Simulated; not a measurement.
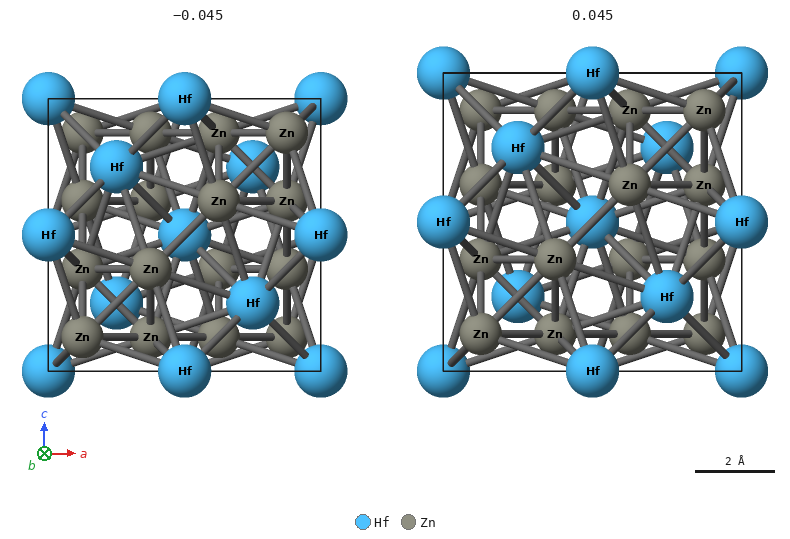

Crystalline HfZn₂ (set up in Fd-3m), under equal strain along all axes (cell held, atoms fixed by symmetry), with energies (extrapolated to zero smearing) counted from the relaxed crystal, which is the row at zero. The picture shows the first and the last member. A ball-and-stick model of the conventional cell (4 times the calculation's cell), seen along the b axis. Lengths and directions refer to the drawn axes.

Computed with an electronic-structure code: DFT PBEsol, scalar-relativistic, plane waves, PAW. Settings: plane-wave cutoff 420 eV; k-point mesh 8 × 8 × 8; occupations gaussian; smearing width 0.1 eV; no spin polarisation.

```tsv
strain	energy (meV/atom)	a (Å)
−0.045	129.90	6.908
−0.03	54.83	7.016
−0.015	13.04	7.125
0.0	0.00	7.233
0.015	?	?
0.03	44.82	7.450
0.045	96.05	7.559
```

**Fill in the missing row.**

A parabola through three neighbouring rows (−0.015, 0.0, 0.03) gives, with Lagrange weights, (−0.3333)(13.04) + (1.0000)(0.00) + (0.3333)(44.82) = 10.59 meV/atom. The calculation gives 11.76 meV/atom (a = 7.342 Å). The estimate is 1.17 meV/atom too low. From the first member to the last: Hf–Hf 2.991 → 3.273 Å, Hf–Zn 2.864 → 3.134 Å, Zn–Zn 2.442 → 2.672 Å.

The whole series:

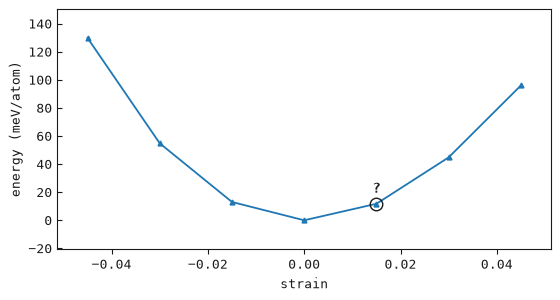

Whether another phase lies lower wasn't checked.

Timing: 7 of the runs behind this (PBEsol single point; inputs of 6 atoms) needed 11 to 15 s of wall time each (median 12 s), on one thread of Arm Neoverse V1. Launch command: `dft run input.yaml --threads 1 --pin off --max-ram 2560MiB --backend cpu --events-out ev --progress --plain --runs-dir out`. The hosts were shared, so the times are rough. The program was a development build.
